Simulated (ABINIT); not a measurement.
The ABINIT input:

```
# Datasets: ground state, then fixed potential
ndtset 2

# Pseudopotentials
pp_dirpath "./"
pseudos "La.GGA_PBE-JTH.xml, O.GGA_PBE-JTH.xml"

# Structure
acell 3*1.0
rprim
    12.0380707696     0.0000000000     0.0000000000
    -6.0190353847    10.4252750990     0.0000000000
     0.0000000000     0.0000000000     6.2169990374
ntypat 2
znucl 57 8
natom 5
typat 1 1 2 2 2
xred
     0.6666666667     0.3333333333     0.4981030000
     0.3333333333     0.6666666667     0.5018970000
     0.5046070000     0.0000000000     0.0000000000
     0.0000000000     0.5046070000     0.0000000000
     0.4953930000     0.4953930000     0.0000000000

# Plane-wave basis
ecut 625.861884 eV
pawecutdg 45.0
pawxcdev 0

# Exchange and correlation
ixc -116133

# Bands and occupations
occopt 3
tsmear 0.05 eV

# SCF cycle
nstep 100

# Output
iomode 3
prtwf 0
prteig 0
prtebands 0
prtden1 1

# Dataset 1
kptopt1 1
ngkpt1 5 5 8
nshiftk1 1
shiftk1 0.0 0.0 0.0
nband1 27
tolvrs1 1.0e-9

# Dataset 2: bands along G-M-K-G-A-L-H-A
iscf2 -2
getden2 1
nband2 33
nbdbuf2 4
tolwfr2 1.0e-11
kptopt2 -7
ndivsm2 5
prteig2 1
prtvol2 -3
kptbounds2
     0.0000000000     0.0000000000     0.0000000000
     0.5000000000     0.0000000000     0.0000000000
     0.3333333333     0.3333333333     0.0000000000
     0.0000000000     0.0000000000     0.0000000000
     0.0000000000     0.0000000000     0.5000000000
     0.5000000000     0.0000000000     0.5000000000
     0.3333333333     0.3333333333     0.5000000000
     0.0000000000     0.0000000000     0.5000000000
```

System: La$_{2}$O$_{3}$, space group P321, 5 atoms in the cell.

Level of theory: PBEsol, JTH PAW PBE v2.0, no spin polarisation, no spin-orbit coupling, 5×5×8 k mesh, 626 eV cutoff, Fermi-Dirac smearing of 0.05 eV; code ABINIT.

What will the band structure look like? The path is Γ–M–K–Γ–A–L–H–A.

The material is gapped. The gap along this path is 1.55 eV and indirect, from the valence-band top at A to the conduction-band bottom at Γ; the smallest direct gap is 1.99 eV, at Γ. The top valence level at A is a single band, not degenerate (spin aside). The top valence band spans 0.9 eV and the lowest conduction band 2.8 eV. The direct gaps are 3.52 eV at M, 4.31 eV at A and 4.06 eV at K.

The PAW data sets were made with another functional. Spin-orbit coupling is left out, which matters for La. Semilocal functionals put the empty 4f levels of La too low. LDA, GGA and most meta-GGA functionals understate gaps. The usual form of La2O3 is the A type (P-3m1).

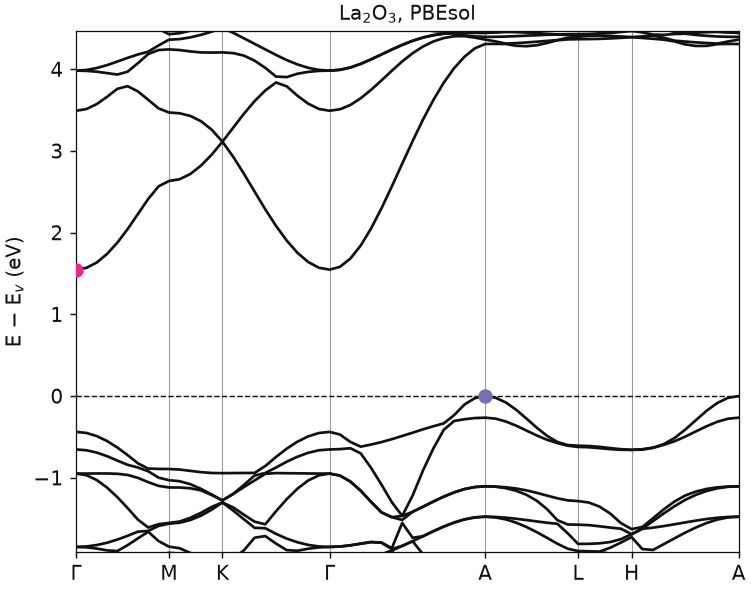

Band structure. Energies are counted from the top of the valence band. The path runs straight from each named point to the next.

The PBEsol band structure behind this (5 atoms in its input) took 10 min on one thread of Arm Neoverse V2. The command was `abinit run.abi > log 2>&1`. The host was shared, so the time is rough.
